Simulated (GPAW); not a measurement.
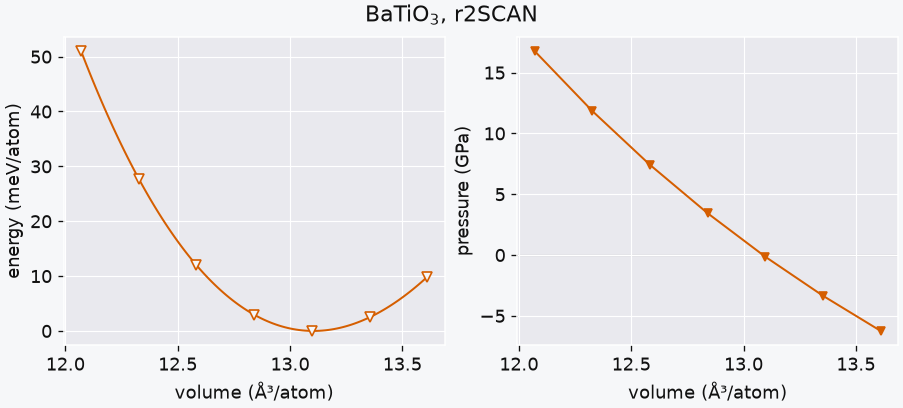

**Figure.** Energy and pressure against volume for BaTiO₃, space group R3m (No. 160).

A third-order Birch–Murnaghan fit gives V0 = 13.10 Å³/atom, B0 = 172 GPa and B′ = 4.5. The energy is 50.98 meV/atom at volume 12.07 Å³/atom and 9.86 meV/atom at 13.61 Å³/atom; the lowest computed point is at volume 13.10 Å³/atom (0.00 meV/atom). The pressure falls from 16.77 GPa at volume 12.07 Å³/atom to −6.25 GPa at 13.61 Å³/atom, and changes sign near 13.09 Å³/atom.

How it was computed, with GPAW 26.7.0: PAW DFT in plane waves, on a grid or in atomic orbitals, no spin polarisation; energies at scaled volumes of the given cell, shape and fractions fixed, counted from the fit's minimum, third-order Birch-Murnaghan fit. Level: r2SCAN.

- k mesh: 5×5×5
- occupations: Fermi–Dirac
- smearing width: 0.05 eV
- potentials: GPAW PAW data sets (gpaw data 1.2.1)
- wave cutoff: 800 eV
- program settings: basis pw

Cell as given: a = 4.004 Å, b = 4.004 Å, c = 4.004 Å, α = 89.84°, β = 89.84°, γ = 89.84°; 5 atoms.

Keep in mind: the fit and the printed pressures may not fully agree, or the minimum may lie near the end of the range; the atomic fractions, and in a volume scan the shape, are frozen while scaling, which makes layered, chain and framework solids too stiff.

Time and hardware: the r2SCAN equation of state behind this (5 atoms in its input) needed 4.3 min (wall time) on 4 MPI ranks of Arm Neoverse V2. The host was shared with other jobs, which can slow a run.
